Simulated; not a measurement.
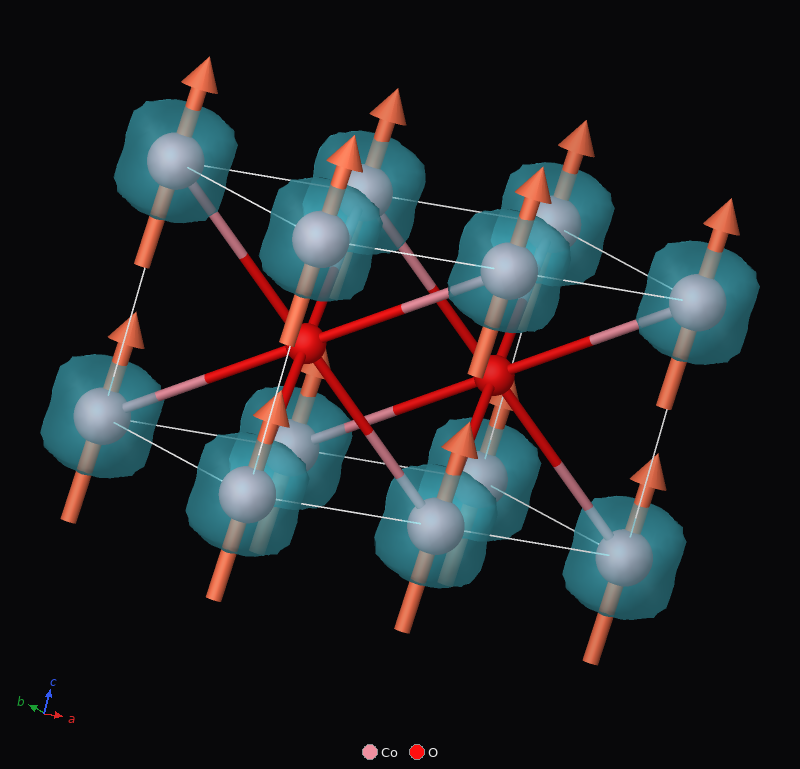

CoO. Isosurface of the size of the magnetisation density at 1 e/Å³ (cyan), with the spin moments of the magnetic sites as arrows; seen slightly off an axis.

Space group I4/mmm (the symbol depends on the tolerance); computed pressure about 4 GPa in this cell; Hubbard U of 3.32 eV on Co d only; with non-collinear spins.

These are results of DFT, PBE+U, PAW, plane waves, scalar-relativistic, not measurements.

In a PAW calculation such maps are meaningful between the atoms, not at the nuclei.

Describe the magnetic structure.

Answer. Spin moments: Co 2.6 μB. All point the same way (ferromagnetic).

The run behind this (4 atoms in its input) needed 23 s of wall time on 4 threads of Arm Neoverse V2, with a peak memory of 0.57 GiB. The host was shared, and the program was a development build.
